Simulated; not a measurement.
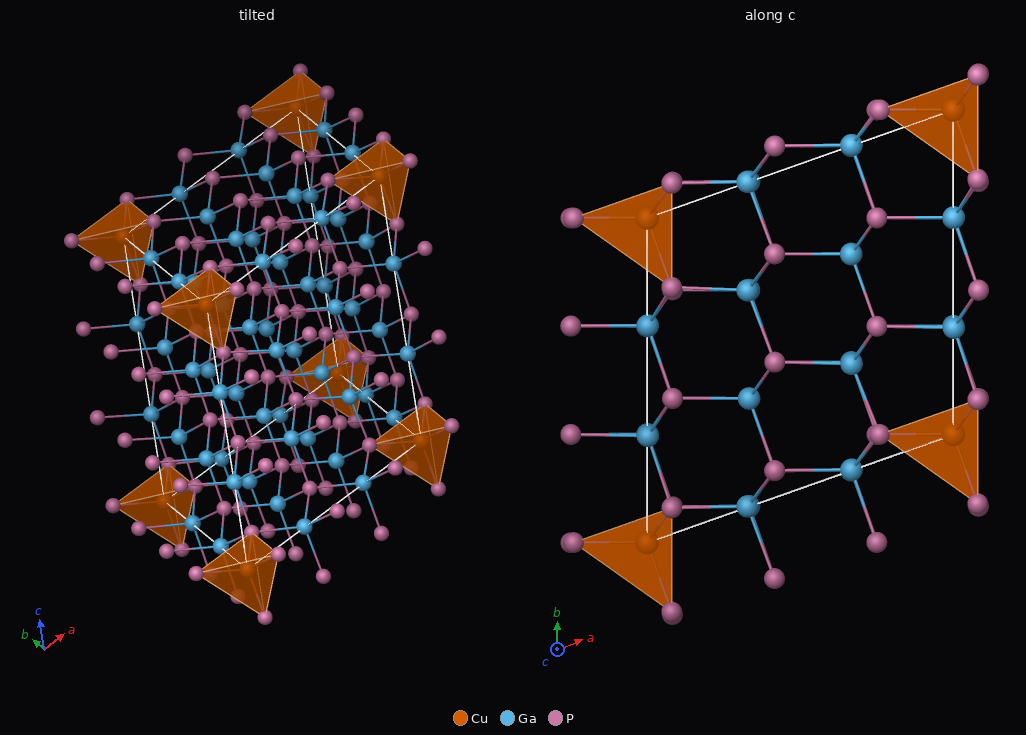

Drawn in the polyhedral manner and seen slightly off an axis and along the c axis. The simulation cell is drawn as a box. A few atoms beyond the faces are included.

The composition is Ga₂₆CuP₂₇.

Q: To which atoms is each Ga bonded?

A: Each Ga has four P in a tetrahedral arrangement.

Q: What surrounds each Cu atom?

A: Four P in a tetrahedral arrangement.

Q: What shapes are drawn, and how do they link up?

A: The polyhedra are CuP4 tetrahedra; they share no atoms with one another.

The model was built from a structure as deposited in the Crystallography Open Database, repeated into a supercell with a point defect put in. The atoms were relaxed in a fixed cell with the program, DFT, PBE, plane-wave PAW, scalar-relativistic.

The run behind this (54 atoms in its input) took 9.9 min on 4 threads of Arm Neoverse V2, with a peak memory of 7.8 GiB. The host was shared, so the time is rough. The program was a development build.
